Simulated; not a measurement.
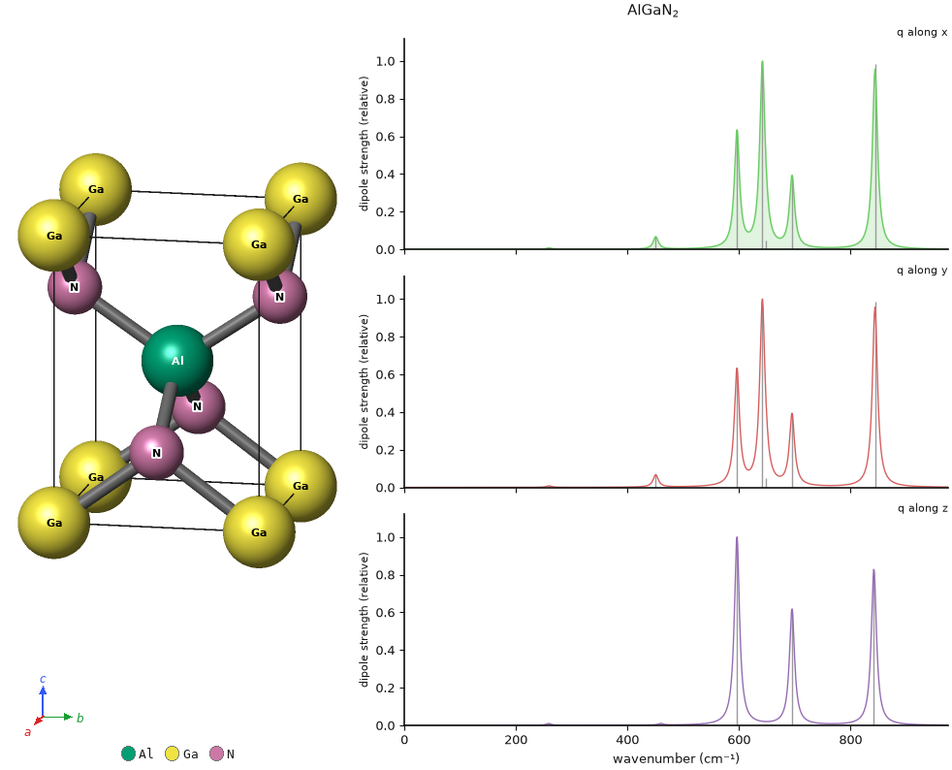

The picture above shows the polar optical modes, transverse and longitudinal, for each direction of approach to the zone centre for AlGaN₂, space group P-4m2 (No. 115). Lines are broadened by Lorentzians of 11 cm⁻¹ full width; each panel is scaled to its strongest line. The conventional cell is drawn beside the plot.

Structure:
```xyz
4
Lattice="3.1009 0.0000 0.0000 0.0000 3.1009 0.0000 0.0000 0.0000 4.3629" Properties=species:S:1:pos:R:3 pbc="T T T"
Al    1.5505    1.5505    2.1815
Ga    0.0000    0.0000    0.0000
N     1.5505    0.0000    3.2286
N     0.0000    1.5505    1.1344
```

How it was computed, with an electronic-structure code: optical phonons of an insulator on the approach to the zone centre along x, y and z with the field of polar modes, imaginary frequencies are negative; plane waves with PAW datasets. Level: LDA, no spin polarisation.

| setting | value |
| --- | --- |
| wave cutoff | 420 eV |
| k mesh | 8×8×6 |
| occupations | fixed |
| pressure | 3 GPa |

Question: Where do the polar lines stronger than 2 % of the strongest lie for each direction?

Answer: Along x the polar lines lie at 450.6, 596.2, 641.7, 648.5, 694.9, 843.7 cm⁻¹; along y the polar lines lie at 450.6, 596.2, 641.7, 648.5, 694.9, 843.7 cm⁻¹; along z the polar lines lie at 596.2, 694.9, 841.8 cm⁻¹.

Note: response not fully shown to be converged on the k mesh.

The computed values:

```json
{"at": "x", "frequency (cm⁻¹)": "258.7", "degeneracy": "1", "dipole strength ((D/Å)²/amu)": "0.179"}
{"at": "x", "frequency (cm⁻¹)": "260.6", "degeneracy": "1", "dipole strength ((D/Å)²/amu)": "0.05"}
{"at": "x", "frequency (cm⁻¹)": "450.6", "degeneracy": "1", "dipole strength ((D/Å)²/amu)": "1.92"}
{"at": "x", "frequency (cm⁻¹)": "596.2", "degeneracy": "1", "dipole strength ((D/Å)²/amu)": "18"}
{"at": "x", "frequency (cm⁻¹)": "641.7", "degeneracy": "1", "dipole strength ((D/Å)²/amu)": "28.2"}
{"at": "x", "frequency (cm⁻¹)": "648.5", "degeneracy": "1", "dipole strength ((D/Å)²/amu)": "1.38"}
{"at": "x", "frequency (cm⁻¹)": "694.9", "degeneracy": "1", "dipole strength ((D/Å)²/amu)": "11.1"}
{"at": "x", "frequency (cm⁻¹)": "716.3", "degeneracy": "1", "dipole strength ((D/Å)²/amu)": "0"}
{"at": "x", "frequency (cm⁻¹)": "843.7", "degeneracy": "1", "dipole strength ((D/Å)²/amu)": "27.8"}
{"at": "y", "frequency (cm⁻¹)": "258.7", "degeneracy": "1", "dipole strength ((D/Å)²/amu)": "0.179"}
{"at": "y", "frequency (cm⁻¹)": "260.6", "degeneracy": "1", "dipole strength ((D/Å)²/amu)": "0.05"}
{"at": "y", "frequency (cm⁻¹)": "450.6", "degeneracy": "1", "dipole strength ((D/Å)²/amu)": "1.92"}
{"at": "y", "frequency (cm⁻¹)": "596.2", "degeneracy": "1", "dipole strength ((D/Å)²/amu)": "18"}
{"at": "y", "frequency (cm⁻¹)": "641.7", "degeneracy": "1", "dipole strength ((D/Å)²/amu)": "28.2"}
{"at": "y", "frequency (cm⁻¹)": "648.5", "degeneracy": "1", "dipole strength ((D/Å)²/amu)": "1.38"}
{"at": "y", "frequency (cm⁻¹)": "694.9", "degeneracy": "1", "dipole strength ((D/Å)²/amu)": "11.1"}
{"at": "y", "frequency (cm⁻¹)": "716.3", "degeneracy": "1", "dipole strength ((D/Å)²/amu)": "0"}
{"at": "y", "frequency (cm⁻¹)": "843.7", "degeneracy": "1", "dipole strength ((D/Å)²/amu)": "27.8"}
{"at": "z", "frequency (cm⁻¹)": "258.7", "degeneracy": "2", "dipole strength ((D/Å)²/amu)": "0.358"}
{"at": "z", "frequency (cm⁻¹)": "459.4", "degeneracy": "1", "dipole strength ((D/Å)²/amu)": "0.319"}
{"at": "z", "frequency (cm⁻¹)": "596.2", "degeneracy": "2", "dipole strength ((D/Å)²/amu)": "36"}
{"at": "z", "frequency (cm⁻¹)": "694.9", "degeneracy": "2", "dipole strength ((D/Å)²/amu)": "22.1"}
{"at": "z", "frequency (cm⁻¹)": "716.3", "degeneracy": "1", "dipole strength ((D/Å)²/amu)": "0"}
{"at": "z", "frequency (cm⁻¹)": "841.8", "degeneracy": "1", "dipole strength ((D/Å)²/amu)": "29.8"}
```

The LDA phonon run behind this took 1.7 min on one thread of Intel Xeon Platinum 8488C (Sapphire Rapids), with a peak memory of 0.93 GiB. Launch command: `dft run input.yaml --threads 1 --pin off --max-ram 3072MiB --backend cpu --events-out ev --progress --plain --runs-dir out`. The host was shared, so the time is rough. The program was a development build.
